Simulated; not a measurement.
A series of calculations on Sn2Pt

**1. Vibrations**

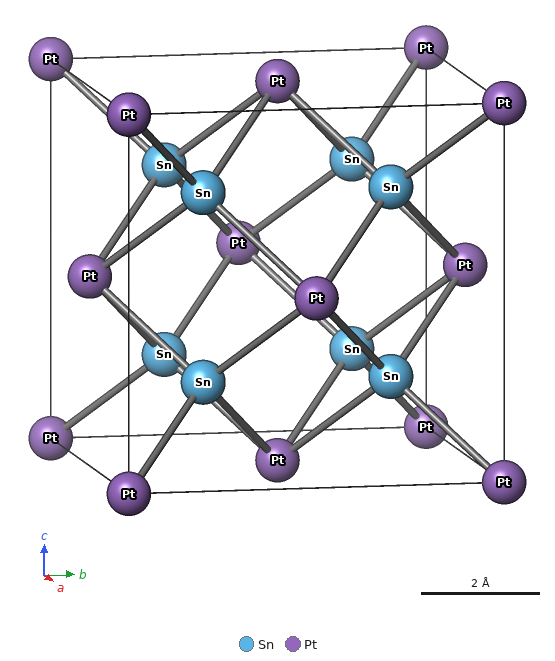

Phonons of a crystal of Sn2Pt at 1.02 times its rest volume, at the zone centre. Style: ball-and-stick. Shown: the conventional cell (4 times the calculation's cell), slightly off an axis. Lengths and directions refer to the drawn axes.

Computed with DFT PBEsol, scalar-relativistic, plane waves, PAW. Set-up: plane-wave cutoff 420 eV; k-point mesh 12 × 12 × 12; occupations fermi dirac; smearing width 0.15 eV; no spin polarisation.

The frequencies depend somewhat on the k-mesh and the smearing.

Which optical modes does it have, at what frequencies, and is it stable there?

Answer. The calculation's cell holds 3 atoms, so there are 6 optical modes, in 2 levels. The optical modes span T₁u + T₂g. No level is unstable.

```tsv
level	symmetry	frequency (cm⁻¹)	activity
1	T₁u	124	infrared-active
2	T₂g	137	Raman-active
```

In this calculation the crystal has no gap, so free carriers would screen its infrared response.

The displacement patterns (one member of each degenerate set):

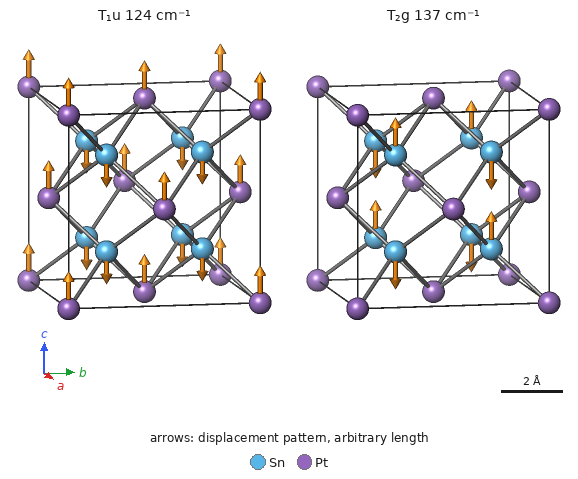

**2. One mode**

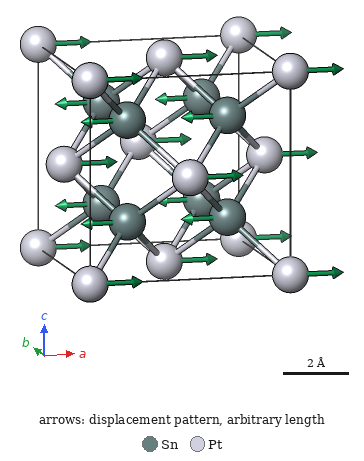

One vibrational mode of a crystal of Sn$_{2}$Pt at 0.98 times its rest volume at the zone centre. Displacements are drawn as green arrows; their common scale and sign are arbitrary. Style: ball-and-stick. Shown: the conventional cell (4 times the calculation's cell), slightly off an axis. Lengths and directions refer to the drawn axes.

All numbers below come from an electronic-structure code, DFT PBEsol, scalar-relativistic, plane waves, PAW.

Input
```yaml
crystal:
  lattice:
    - [0.0, 3.2069225496, 3.2069225496]
    - [3.2069225496, 0.0, 3.2069225496]
    - [3.2069225496, 3.2069225496, 0.0]
  atoms:
    - { symbol: Sn, position: [0.25, 0.25, 0.25] }
    - { symbol: Sn, position: [0.75, 0.75, 0.75] }
    - { symbol: Pt, position: [0.0, 0.0, 0.0] }
basis:
  ecutwfc: 420
kpoints:
  mp_grid: { grid: [12, 12, 12] }
hamiltonian:
  xc: pbesol
scf:
  occupations: { method: fermi_dirac, width: 0.15 }
output:
  eigenvalues: true
phonons:
  method: dfpt
  eigenvectors: true
```

Launched with:
```bash
dft run input.yaml --threads 1 --pin off --max-ram 3072MiB --backend cpu --events-out ev --progress --plain --runs-dir out
```

The frequencies depend somewhat on the k-mesh and the smearing.

Describe the mode and give its frequency.

This is the T₁u mode (triply degenerate; one member of the set is drawn) at 137 cm⁻¹, the lowest optical level, infrared-active by symmetry. The Pt sublattice moves against the Sn sublattice, along a; the kinetic energy is shared as Pt 55 %, Sn 45 %. In this calculation the crystal has no gap, so free carriers would screen its infrared response.

**3. Softest mode**

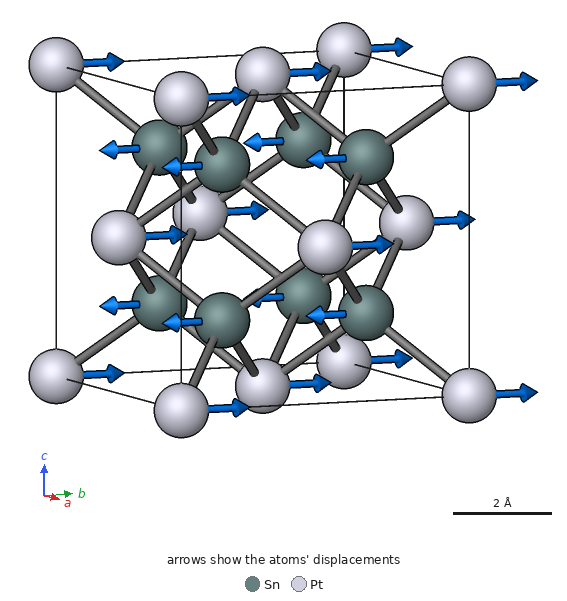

The lowest optical mode of crystalline Sn2Pt, space group Fm-3m (No. 225), at the zone centre. Displacements are drawn as blue arrows; their common scale and sign are arbitrary. The picture is a ball-and-stick view of the conventional cell (4 times the calculation's cell), seen slightly off an axis. Lengths and directions refer to the drawn axes.

Computed with DFT PBEsol, scalar-relativistic, plane waves, PAW. (plane-wave cutoff 420 eV; k-point mesh 12 × 12 × 12; occupations fermi dirac; smearing width 0.15 eV; no spin polarisation)

The frequencies depend somewhat on the k-mesh and the smearing.

### Is the structure stable against all modes at this point?

Yes: this softest mode has a real frequency, and so have all others here. That speaks for this wave vector alone: the rest of the zone isn't judged here. This is the T₁u mode (triply degenerate; one member of the set is drawn) at 130 cm⁻¹, the lowest optical level, infrared-active by symmetry. The Pt sublattice moves against the Sn sublattice, along b; the kinetic energy is shared as Pt 55 %, Sn 45 %. In this calculation the crystal has no gap, so free carriers would screen its infrared response.

**4. Softest mode**

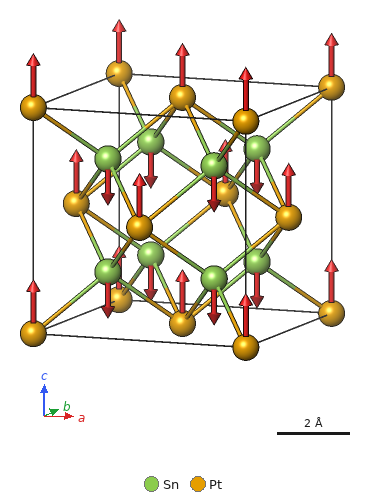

The lowest optical mode of crystalline Sn2Pt relaxed at 2 GPa, space group Fm-3m (No. 225), at the zone centre. The red arrows give the relative displacements of the atoms. A ball-and-stick model of the conventional cell (4 times the calculation's cell), seen slightly off an axis. Lengths and directions refer to the drawn axes.

Theory: DFT PBEsol, scalar-relativistic, plane waves, PAW. Set-up: plane-wave cutoff 420 eV; k-point mesh 12 × 12 × 12; occupations fermi dirac; smearing width 0.15 eV; target pressure 2 GPa; no spin polarisation.

The frequencies depend somewhat on the k-mesh and the smearing.

**Is this crystal at a minimum with respect to the drawn distortion?**

Yes: this softest mode has a real frequency, and so have all others here. That speaks for this wave vector alone: the rest of the zone isn't judged here. This is the T₁u mode (triply degenerate; one member of the set is drawn) at 136 cm⁻¹, the lowest optical level, infrared-active by symmetry. The Pt sublattice moves against the Sn sublattice, along c; the kinetic energy is shared as Pt 55 %, Sn 45 %. In this calculation the crystal has no gap, so free carriers would screen its infrared response.

Cost: 4 timed runs behind this (PBEsol phonon) took 83 to 99 s of wall time each, on one thread of Arm Neoverse V1 or Arm Neoverse V2. The hosts were shared with other jobs. The program was a development build.
